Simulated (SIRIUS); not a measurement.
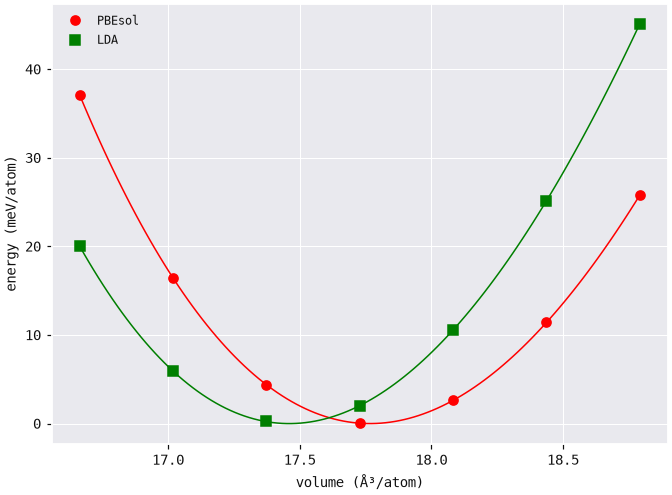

Plotted: energy against volume, with one curve for each functional, for MoS₂ (space group R3m).

Method: all-electron LAPW DFT, no spin polarisation; energies at scaled volumes of the given cell, shape and fractions fixed, counted from the fit's minimum, third-order Birch-Murnaghan fit (SIRIUS 7.12.0). All runs: no spin polarisation.

- k mesh: 10×10×10
- occupations: Fermi–Dirac
- smearing width: 0.05 eV
- potentials: all electron FP LAPW

**Order the curves by fitted equilibrium volume, smallest first.**

LDA 17.460, PBEsol 17.767 Å³/atom.

**Order the curves by fitted bulk modulus, smallest first.**

PBEsol 154.7, LDA 162.6 GPa.

Note: the atomic fractions, and in a volume scan the shape, are frozen while scaling, which makes layered, chain and framework solids too stiff.

Wall-clock times with 3 atoms in the input: PBEsol equation of state, 19 min on one thread of Intel Xeon 6975P-C (Granite Rapids); LDA equation of state, 35 min on one thread of Arm Neoverse V1. Each time covers all that its run computed. The hosts were shared with other jobs.
